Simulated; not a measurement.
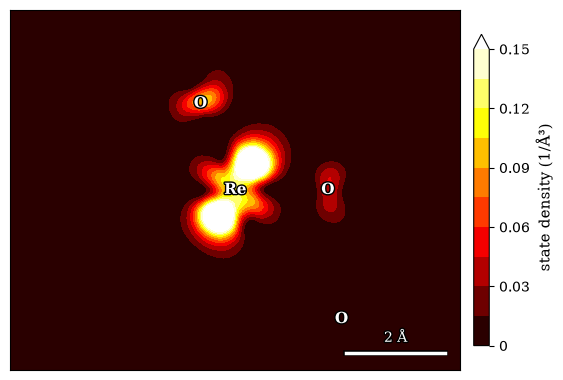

*Re on a silicon site in SiO2 (48-site supercell, relaxed). Density of the Kohn–Sham states between +0.36 and +0.43 eV from the Fermi level (set midway between the highest filled and lowest empty level), scaled to one electron: a map on a plane through the defect site (centre) and two of its neighbours; periodic copies of the defect may show near the edges.*

Host space group I-42d; k mesh 2×2×2, Gaussian smearing of 0.05 eV; spin-polarised. The whole host distorts in the relaxation (its database cell isn't a minimum at this level), so more than the defect changes. The Re atom has relaxed 0.4 Å away from where it was put; distances are from its end position. Periodic copies of the defect are only 9.5 Å apart, so its states may overlap. The defect started at one place with small seeded moments; other sites and spin states weren't tried.

These are results of DFT PBE, scalar-relativistic, plane waves, PAW, not measurements.

In a PAW calculation such maps are meaningful between the atoms, not at the nuclei.

Is this a localised defect state, and where does it sit?

Answer. The state is localised: over 95 % of it stands above the even share that like atoms far from the site hold, and about 95 % lies on the five atoms within 2.0 Å of the site, out of 48. The largest shares are on the Re atom at the site (60 %), two O atoms 1.9 Å from the site (25 % together) and two O atoms 1.9 Å from the site (15 % together).
- Shares are sums over atomic cells sized by the Bader volumes.
- Projected on a minimal set of atomic orbitals, a measure other than the cells, its character is Re 5d (70 %) and O 2p (25 %).
- The window holds 1 spin-orbital, empty, all of one spin.
- The perfect supercell's gap on this k mesh is 6.0 eV (semilocal functionals narrow gaps, and a coarse mesh can miss the band edges).

Run times: 57 s (state densities), 9.6 s (perfect supercell) and 3.9 min (neutral defect), on 4 threads of Arm Neoverse V1, with other jobs on the host.
